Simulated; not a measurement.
Mo: single-point calculation (part 1 of 2)

System: Mo (slab, 27 atoms in the cell).
Method: DFT PBE+D3(BJ), scalar-relativistic, plane waves, PAW, no spin polarisation.

The structure derives from an entry of the Crystallography Open Database. It belongs to a series of runs on one base structure; here: the slab at its places in the relaxed adsorbed structure. Figures and captions count atoms from 1; the log counts them from 0 in places.

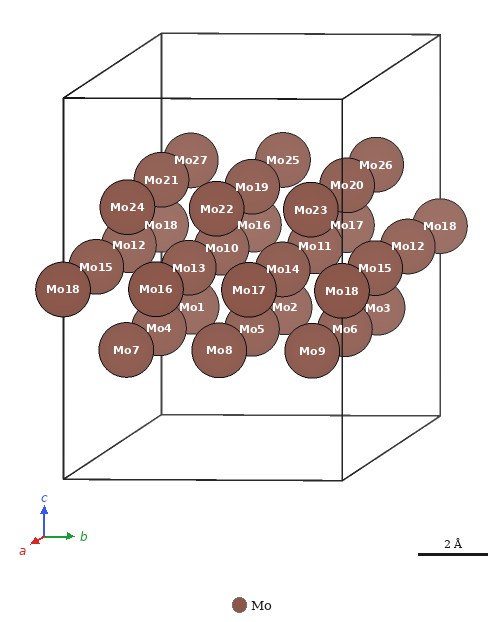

The structure as given in the input (spheres-only view of the cell of the calculation, with the vacuum cut short, seen slightly off an axis; atoms are numbered from 1 in the order of the input). An atom can appear more than once, as a periodic image.

### Summary

| quantity | value |
| --- | --- |
| outcome | converged |
| electrons treated | 378 |
| free energy | −133802.4814 eV |
| work function, top face | 4.70 eV |
| work function, bottom face | 4.66 eV |
| Fermi energy | 2.336 eV |
| gap on the k-point mesh | none (metallic) |
| work function (upper face) | 4.70 eV |
| largest force (length of the vector) | 1.070 eV/Å |
| hardware | 8 threads of Arm Neoverse V1, 24 GiB of memory available, shared host |
| wall time | 47 s (CPU time 6.2 min) |
| peak memory | 6.9 GiB |

### The input
```yaml
crystal:
  lattice:
    - [8.1325419215, 0.0, 0.0]
    - [-2.7108473072, 7.6674340546, 0.0]
    - [0.0, 0.0, 25.1056951154]
  atoms:
    - { symbol: Mo, position: [0.1666666667, 0.1666666667, 0.3186527983] }
    - { symbol: Mo, position: [0.1666666667, 0.5, 0.3186527983] }
    - { symbol: Mo, position: [0.1666666667, 0.8333333333, 0.3186527983] }
    - { symbol: Mo, position: [0.5, 0.1666666667, 0.3186527983] }
    - { symbol: Mo, position: [0.5, 0.5, 0.3186527983] }
    - { symbol: Mo, position: [0.5, 0.8333333333, 0.3186527983] }
    - { symbol: Mo, position: [0.8333333333, 0.1666666667, 0.3186527983] }
    - { symbol: Mo, position: [0.8333333333, 0.5, 0.3186527983] }
    - { symbol: Mo, position: [0.8333333333, 0.8333333333, 0.3186527983] }
    - { symbol: Mo, position: [0.3333325867, 0.3325704492, 0.4026343864] }
    - { symbol: Mo, position: [0.3334603906, 0.6676990698, 0.4048053373] }
    - { symbol: Mo, position: [0.3332235613, 0.0003856372, 0.4051666491] }
    - { symbol: Mo, position: [0.6677021904, 0.3324887697, 0.4045739255] }
    - { symbol: Mo, position: [0.6690748873, 0.6695598653, 0.403196757] }
    - { symbol: Mo, position: [0.6656662061, 4.05041e-05, 0.4050125341] }
    - { symbol: Mo, position: [0.0009794297, 0.3318675864, 0.4046156841] }
    - { symbol: Mo, position: [0.0005481026, 0.6652246633, 0.4044677373] }
    - { symbol: Mo, position: [-0.000915081, -0.001880802, 0.4036660749] }
    - { symbol: Mo, position: [0.5034839447, 0.5022018449, 0.4892162677] }
    - { symbol: Mo, position: [0.4930247937, 0.8387506791, 0.4905462803] }
    - { symbol: Mo, position: [0.5011360942, 0.1761217627, 0.4969187287] }
    - { symbol: Mo, position: [0.8409553249, 0.493232477, 0.4889901878] }
    - { symbol: Mo, position: [0.8318911327, 0.8278841764, 0.4877335441] }
    - { symbol: Mo, position: [0.8311037631, 0.1699068694, 0.4895747718] }
    - { symbol: Mo, position: [0.1708534515, 0.4957605593, 0.4955050892] }
    - { symbol: Mo, position: [0.1703939606, 0.8295693084, 0.4903984451] }
    - { symbol: Mo, position: [0.1654126268, 0.1633654166, 0.4940209353] }
basis:
  ecutwfc: 420
kpoints:
  mp_grid: { grid: [3, 3, 1] }
hamiltonian:
  xc: pbe
  dispersion: d3bj
scf:
  occupations: { method: gaussian, width: 0.1 }
output:
  forces: true
  eigenvalues: true
  write_density: true
  volumetric_format: npy
efield:
  axis: 3
  dipole_correction: true
  ramp_width: 0.04
```

Launched with:
```bash
dft run input.yaml --threads 8 --pin off --max-ram 20480MiB --backend cpu --events-out ev --progress --plain --runs-dir out
```

### The program's output
```
Engine: dft, aarch64-unknown-linux-gnu
Pseudopotentials: kind: paw
Pseudopotential: Mo, paw, valence charge 14, recommended cutoff 420 eV (normal), Mo.paw
Functional definition: PBE
  parameter kappa = 0.804
  parameter beta = 0.06672455060314922
  exchange = pbe_x(kappa = kappa, mu = beta*pi^2/3)
  correlation = pbe_c(beta = beta)
Crystal: 27 atoms, lattice volume = 1565.484 Å³
Basis set: ecut = 420 eV, 30631 PW (Γ), exchange–correlation on 120×120×360 points (8 copies of the dense FFT grid, shifted against one another)
Bands: 227, of which v1, the nominal top of the filled ones, is band 189 counted from 1 (188 counted from 0)
Symmetry: 1 space group operations
Space group: P1 (ITA 1), of the structure as read, at distance tolerance 1.2e-4 Å
k-points: 5 of 9 (time reversal used)
Non-local potential: Mo, projectors of the file, l = 0: 3, l = 1: 2, l = 2: 2, l = 3: 1
PAW form: soft (Blöchl's): semilocal exchange-correlation on the pseudo side does not see the compensation charge
PAW one-centre angular grid: Mo, 590 points (default); XC on 64 Gauss nodes
Initial density: superposition of atomic densities (neutral atoms: chi_scale 0, normalization atom), corrected by the library's trained network
Initial wavefunctions: pseudopotential atomic-orbital guess
Functional: x = pbe(κ = 0.804, μ = 0.2195149727645171), c = pbe(β = 0.06672455060314922)
SCF iter   1: F=—  HF=-133802.529087 eV  |F-HF|=—  |Δ(HF+E_count)|=         —  Δρ=4.47e-3  dr2=9.01e-1  ethr=1.77e-3  p=-0.006 e·Å  D=-6.46e-4 V/Å  ΔV_dip=0.02 eV  dr2_dipole=3.27e-2  V_vac-E_F(+/−)=4.86/4.84 eV  ⟨swp⟩=11.4  Hψ=5947  notcnv=0
efield: sawtooth ramp at fractional position 0.8878 (placed from the atoms, in the widest stretch of the axis that holds none; the zero of the levels goes with the place), width 0.0400; the density the first Hamiltonian is built on has a dipole p = -0.006 e·Å; the dipole correction subtracts the counter field D = -6.46e-4 V/Å, which shifts the + side's vacuum level by +0.02 eV against the − side's; the planar-averaged density in the ramp window peaks in size at 1.3e-6 e/Å³
preconditioner: auto → LDOS  [metal: Δε(μ)=0.017 eV  Ē_g=3.709 eV  σ=0.100 eV  W_gap=0.10  n_scr=258 (ndim 8)  ℏωp=11.9 eV  f_vac=0.655  D(μ)=30.52/eV (n_scr^D=178)  β→1.0]
SCF iter   2: F=—  HF=-133802.503072 eV  |F-HF|=—  |Δ(HF+E_count)|=   2.60e-2  Δρ=2.39e-3  dr2=2.37e-1  ethr=2.38e-4  p=-0.025 e·Å  D=-2.88e-3 V/Å  ΔV_dip=0.07 eV  dr2_dipole=2.16e-3  V_vac-E_F(+/−)=4.70/4.63 eV  ⟨swp⟩=2.0  Hψ=1666  notcnv=0  defer=69
SCF iter   3: F=—  HF=-133802.480144 eV  |F-HF|=—  |Δ(HF+E_count)|=   2.29e-2  Δρ=3.94e-4  dr2=1.04e-2  ethr=6.28e-5  p=-0.017 e·Å  D=-1.99e-3 V/Å  ΔV_dip=0.05 eV  dr2_dipole=1.69e-4  V_vac-E_F(+/−)=4.72/4.67 eV  ⟨swp⟩=2.0  Hψ=1404  notcnv=0  defer=69
SCF iter   4: F=—  HF=-133802.480045 eV  |F-HF|=—  |Δ(HF+E_count)|=   9.85e-5  Δρ=1.10e-4  dr2=2.78e-4  ethr=2.76e-6  p=-0.018 e·Å  D=-2.06e-3 V/Å  ΔV_dip=0.05 eV  dr2_dipole=5.15e-8  V_vac-E_F(+/−)=4.71/4.66 eV  ⟨swp⟩=3.0  Hψ=1569  notcnv=0  defer=69
SCF iter   5: F=—  HF=-133802.480084 eV  |F-HF|=—  |Δ(HF+E_count)|=   3.87e-5  Δρ=3.90e-5  dr2=3.45e-5  ethr=7.35e-8  p=-0.017 e·Å  D=-1.97e-3 V/Å  ΔV_dip=0.05 eV  dr2_dipole=8.31e-9  V_vac-E_F(+/−)=4.71/4.66 eV  ⟨swp⟩=3.2  Hψ=1883  notcnv=0  defer=69
SCF iter   6: F=—  HF=-133802.481396 eV  |F-HF|=—  |Δ(HF+E_count)|=   1.31e-3  Δρ=1.98e-5  dr2=1.37e-5  ethr=9.14e-9  p=-0.017 e·Å  D=-1.96e-3 V/Å  ΔV_dip=0.05 eV  dr2_dipole=7.82e-9  V_vac-E_F(+/−)=4.71/4.66 eV  ⟨swp⟩=3.6  Hψ=2576  notcnv=0  defer=7
SCF iter   7: F=—  HF=-133802.481398 eV  |F-HF|=—  |Δ(HF+E_count)|=   2.21e-6  Δρ=5.23e-6  dr2=5.74e-7  ethr=3.61e-9  p=-0.017 e·Å  D=-1.93e-3 V/Å  ΔV_dip=0.05 eV  dr2_dipole=4.04e-9  V_vac-E_F(+/−)=4.70/4.66 eV  ⟨swp⟩=2.0  Hψ=1646  notcnv=0  defer=7
SCF iter   8: F=—  HF=-133802.481399 eV  |F-HF|=—  |Δ(HF+E_count)|=   5.42e-7  Δρ=1.86e-6  dr2=1.17e-7  ethr=2.65e-11  p=-0.017 e·Å  D=-1.93e-3 V/Å  ΔV_dip=0.05 eV  dr2_dipole=8.15e-11  V_vac-E_F(+/−)=4.70/4.66 eV  ⟨swp⟩=18.2  Hψ=6303  notcnv=0
SCF iter   9: F=-133802.481399 eV  HF=-133802.481399 eV  |F-HF|=3.45e-8  |Δ(HF+E_count)|=   1.71e-7  Δρ=5.46e-7  dr2=5.61e-9  ethr=2.65e-11  p=-0.017 e·Å  D=-1.93e-3 V/Å  ΔV_dip=0.05 eV  dr2_dipole=2.11e-11  V_vac-E_F(+/−)=4.70/4.66 eV  ⟨swp⟩=4.8  Hψ=3336  notcnv=0
SCF 1 converged in 9 iterations: F = -133802.481399 eV  dr2 = 5.61e-9
  greatest PAW one-centre occupation: 0.998 electrons in one spin orbital (limit 2), on the Mo atom at site 21 (counted from 0), in its partial waves of l = 0
```

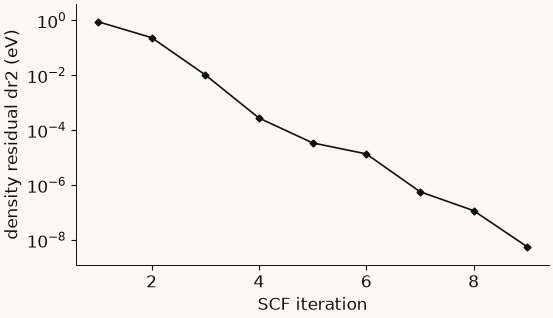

Convergence of the self-consistent field: density residual dr2 against the SCF iteration. The residual falls at every step.

```
SCF converged after 9 iterations
Free energy (F): -133802.481399 eV
Harris-Foulkes:  -133802.481399 eV  (|F-HF|=3.45e-8)
Internal energy: -133802.330742 eV  (E = F + TS)
E sigma→0 (E₀):  -133802.406071 eV
Entropy (-TS):   -0.150657 eV (-5.580 meV/atom)
Fermi energy:    2.335982 eV
Dipole field:    D = -0.001929 V/Å  (p = -0.016687 e·Å, saw-weighted, corrected)
Work function:   Φ+ = 4.7042 eV   Φ− = 4.6558 eV
Levels:          The Fermi level and band energies are counted from a zero that moves with the ramp; work functions are not
--- Per-component energies (eV) ---
  E_band       = -8494.799012
  E_kinetic    = 11885.231092
  E_local      = -507810.861393  (includes V_loc(G=0)·N_el)
  E_nonlocal   = 3877.160564
  E_hartree    = 246799.879236
  E_xc         = -4930.769920
  E_vxc        = -6151.111995  (∫ρ·V_xc dr)
  E_paw        = -86439.813720  (= ΣΔE_a)
  E_vpaw       = -3894.899887  (= ΣTr[D̂ρ^β])
  E_aug_tail   = 0.001189  (compensation charges beyond the density's cutoff)
  E_efield     = 0.000016  (sawtooth field / dipole correction)
  E_vefield    = -0.055082  (∫n·V_field dr)
  E_ewald      = 202829.699801
  E_disp       = -12.857608  (pairwise vdW)
  E_smearing   = -0.150657  (= −TS)
  E_closure    = -0.000000  (closes the sum)
  Σ components = -133802.481399   (vs F -133802.481399, Δ=0.00e0)
--- Forces (eV/Å), atoms counted from 1 ---
  atom   1  Mo     0.00256891    -0.04348017    -0.04847960
  atom   2  Mo     0.01272200     0.02259298     0.00259555
  atom   3  Mo     0.16975720     0.01719336     0.15246246
  atom   4  Mo     0.05081157    -0.00118011     0.04560711
  atom   5  Mo    -0.01996327    -0.04083103    -0.04404895
  atom   6  Mo    -0.20738892     0.00074684     0.13579068
  atom   7  Mo    -0.04284096     0.11022591     0.12706261
  atom   8  Mo     0.09436166    -0.19102830     0.09142620
  atom   9  Mo     0.04704405     0.06072520    -0.09339091
  atom  10  Mo     0.05040322     0.04496247     1.04698114
  atom  11  Mo    -0.00186881    -0.10446850    -0.01179729
  atom  12  Mo    -0.03866247     0.09937513     0.07067724
  atom  13  Mo    -0.12672967     0.02663200    -0.06320135
  atom  14  Mo    -0.15742187    -0.33959327     0.29015579
  atom  15  Mo    -0.24699914     0.21994931    -0.08083492
  atom  16  Mo     0.10387729     0.02471386     0.03960454
  atom  17  Mo     0.31787359    -0.11709925    -0.10569305
  atom  18  Mo     0.11730817     0.12288935     0.35667226
  atom  19  Mo    -0.14580591    -0.13053200    -0.07447802
  atom  20  Mo     0.36331274    -0.13019271     0.00259102
  atom  21  Mo    -0.17396742    -0.27606506    -1.01883645
  atom  22  Mo    -0.36543682     0.27589926     0.33084915
  atom  23  Mo     0.02118825     0.31649439     0.19219614
  atom  24  Mo     0.22361702    -0.27346025     0.21339309
  atom  25  Mo     0.07454574    -0.02668853    -0.85838399
  atom  26  Mo    -0.22205774     0.19062450     0.09404197
  atom  27  Mo     0.09975022     0.14159504    -0.79300421
  max |Σ_I F_I| component: 4.18e-5 eV/Å
--- Band table (eV; the first three rows and the last of 5) ---
  k-point 0: bands = ["-58.9353", "-58.8025", "-58.7946", "-58.7923", "-58.7905", "-58.7437", "-58.7293", "-58.6938", "-58.6913", "-58.6225", "-58.5773", "-58.5320", "-58.5227", "-58.5141", "-58.5059", "-58.5036", "-58.5005", "-58.4957", "-58.4903", "-58.4514", "-58.4319", "-58.4278", "-58.4189", "-58.4152", "-58.4096", "-58.4056", "-58.3959", "-33.4764", "-33.4307", "-33.4244", "-33.4095", "-33.3878", "-33.3460", "-33.3268", "-33.3154", "-33.3081", "-33.3032", "-33.2967", "-33.2912", "-33.2857",
      "-33.2762", "-33.2639", "-33.1874", "-33.1639", "-33.1511", "-33.1260", "-33.0019", "-32.9991", "-32.9243", "-32.9216", "-32.9171", "-32.9009", "-32.8770", "-32.8724", "-32.8617", "-32.8599", "-32.8546", "-32.8510", "-32.8282", "-32.7991", "-32.7941", "-32.7866", "-32.7827", "-32.7558", "-32.7399", "-32.7194", "-32.7005", "-32.6495", "-32.6392", "-32.6236", "-32.6217", "-32.6191", "-32.6149", "-32.5980", "-32.5945", "-32.5859", "-32.5396", "-32.5243", "-32.4314", "-32.4300",
      "-32.4199", "-32.4152", "-32.4044", "-32.3843", "-32.3828", "-32.3657", "-32.3355", "-32.3304", "-32.3248", "-32.3113", "-32.3063", "-32.2939", "-32.2870", "-32.2656", "-32.2348", "-32.2240", "-32.1406", "-32.0682", "-32.0676", "-32.0630", "-32.0612", "-32.0420", "-32.0272", "-32.0212", "-32.0184", "-32.0059", "-31.9581", "-31.9558", "-4.1447", "-2.7685", "-2.5368", "-2.4549", "-2.4463", "-2.4219", "-2.4058", "-2.2638", "-2.2517", "-1.9842", "-1.9738", "-1.9490",
      "-1.9169", "-1.9125", "-1.8990", "-1.8238", "-1.8138", "-1.5579", "-1.5357", "-1.3892", "-1.3378", "-1.3182", "-1.3063", "-1.2944", "-1.2326", "-1.0512", "-0.9982", "-0.9506", "-0.9199", "-0.8753", "-0.8602", "-0.8360", "-0.5479", "-0.5314", "-0.5144", "-0.4988", "-0.4577", "-0.4418", "-0.4005", "-0.3849", "-0.3132", "-0.2873", "-0.2673", "-0.2056", "-0.0351", "-0.0117", "0.1271", "0.2861", "0.3013", "0.3254", "0.3342", "0.3400",
      "0.3934", "0.4056", "0.4244", "0.4380", "0.5030", "0.7728", "0.8008", "0.8831", "0.9370", "1.0436", "1.5203", "1.5777", "1.6143", "1.6358", "1.6605", "1.6706", "1.6818", "1.8019", "1.8486", "1.9497", "2.0541", "2.0743", "2.1725", "2.1999", "2.2596", "2.2717", "2.2896", "2.3268", "2.3604", "2.3964", "2.7677", "2.7792", "2.8300", "2.8964", "3.2221", "3.2917", "3.4290", "3.4520", "3.4822", "3.5056",
      "3.5737", "3.5898", "3.6182", "3.6386", "3.6702", "3.7085", "3.7238", "3.7795", "3.7910", "3.7977", "3.8491", "3.8646", "3.8870", "3.8955", "3.9035", "3.9429", "3.9761", "3.9810", "4.0330", "4.0739", "4.0841", "4.1134", "4.1270", "4.1600", "4.1636", "4.2348", "4.3337"]
```
